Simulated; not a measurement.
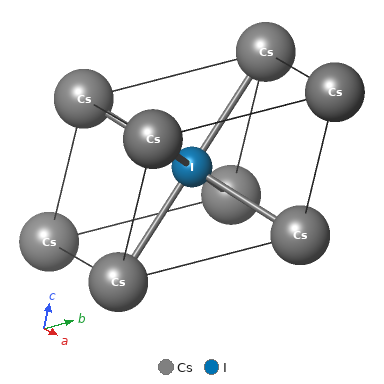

System: CsI, space group Fm-3m (No. 225). The picture shows the cell.

Starting cell:
```
CELL_PARAMETERS angstrom
0.00000 3.90508 3.90508
3.90508 0.00000 3.90508
3.90508 3.90508 0.00000
ATOMIC_POSITIONS crystal
Cs 0.00000 0.00000 0.00000
I 0.50000 0.50000 0.50000
```

Method: deformation of a crystal at fixed volume, lengths along the axis scaled against those across it, fractional coordinates fixed, by plane-wave density functional theory with PAW datasets, free energies less that of the undisturbed cell, pressure positive in compression; scalar-relativistic. Level: LDA, no spin polarisation.

wave cutoff 420 eV; k mesh 6×6×6; occupations Gaussian; smearing width 0.05 eV; k shift (0, 0, 0) (mesh steps); start as given; path tetragonal; axis direction (0, 0, 1) (Cartesian unit vector).

Predict the energy change and pressure against relative axial ratio. The relative axial ratio takes the values 0.650, 0.707, 0.780, 0.850, 0.920, 0.960, 1.000, 1.050, 1.100, 1.200, 1.300, 1.414, 1.500.

The energy change is 926 meV/atom at relative axial ratio 0.650 and 215 meV/atom at 1.500; the lowest computed point is at relative axial ratio 1.000 (0 meV/atom). The pressure goes from 7.816 GPa at relative axial ratio 0.650 to 2.495 GPa at 1.500, not monotonically, with a low of −1.278 GPa at 1.000, and changes sign near 0.83 and 1.26.

```
axial ratio relative to the start  energy change (meV/atom)  pressure (GPa)
                            0.650                       926           7.816
                            0.707                       476           3.952
                            0.780                       186           1.067
                            0.850                        63          -0.380
                            0.920                        14          -1.063
                            0.960                         3          -1.229
                            1.000                         0          -1.278
                            1.050                         4          -1.214
                            1.100                        13          -1.040
                            1.200                        42          -0.455
                            1.300                        85           0.362
                            1.414                       151           1.505
                            1.500                       215           2.495
```

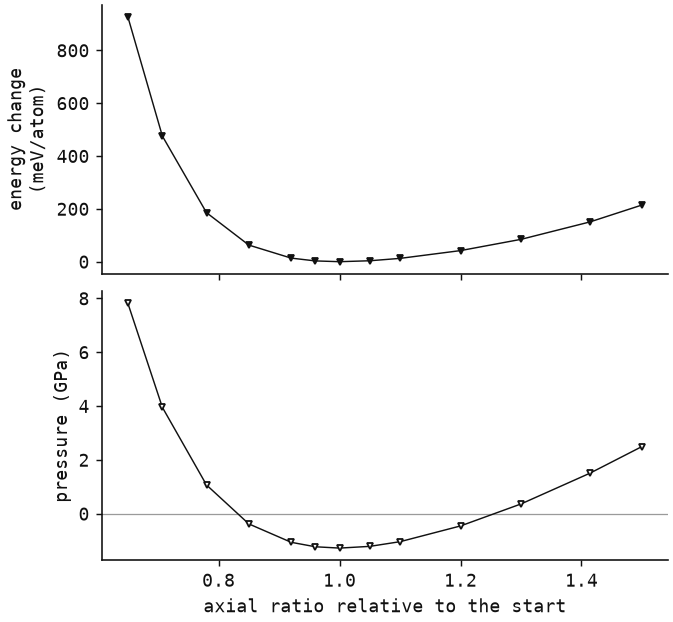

Note: reference crystal is not relaxed.

Run times: 13 of the runs behind this (LDA single point; inputs of 2 atoms) took 2 to 3.5 s of wall time each (median 3.4 s), on one thread (processor not recorded). The program was a development build.
